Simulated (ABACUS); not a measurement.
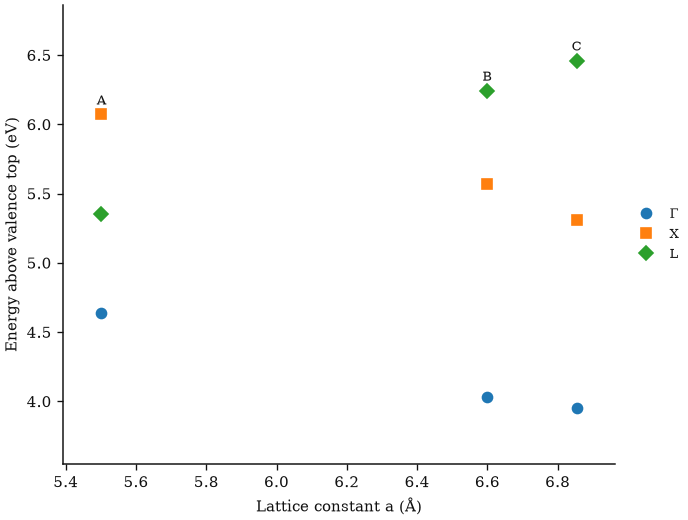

Lowest conduction level at each named k point, counted from the valence-band top at Γ, for three rocksalt crystals against the lattice constant, each in its database cell. All by ABACUS with LDA, without spin-orbit coupling, no moments; potentials: PseudoDojo NC SR 0.4.1 LDA standard; GBRV ultrasoft 1.5 LDA.

Which letter is which compound? They are KBr, RbBr and LiBr.

Answer. A is LiBr; B is KBr; C is RbBr.

How does the value at Γ change from Li to Rb?

Answer. LiBr 4.64, KBr 4.03 and RbBr 3.95 eV: it falls by 0.69 eV overall, and KBr and RbBr lie too close to rank.

With the valence top at Γ, which of these have their lowest conduction level there too?

Answer. LiBr, KBr and RbBr (direct among these points).

| compound | a (Å) | k mesh | Γ (eV) | X (eV) | L (eV) |
| --- | --- | --- | --- | --- | --- |
| LiBr | 5.501 | 6×6×6 | 4.64 | 6.07 | 5.35 |
| KBr | 6.600 | 6×6×6 | 4.03 | 5.57 | 6.24 |
| RbBr | 6.854 | 6×6×6 | 3.95 | 5.31 | 6.46 |

Spin-orbit coupling is left out, which matters for Br. LDA, GGA and most meta-GGA functionals understate gaps. The cells aren't all at rest for this functional, so they lie at different pressures.

Timing: 3 timed runs behind this (LDA band structure; inputs of 2 atoms) needed 3.3 to 57 s of wall time each, on 4 MPI ranks of various AMD EPYC and Intel Xeon processors. Launch command of the longest: `OMP_NUM_THREADS=1 mpirun -np 4 abacus > log`. The hosts were shared with other jobs.
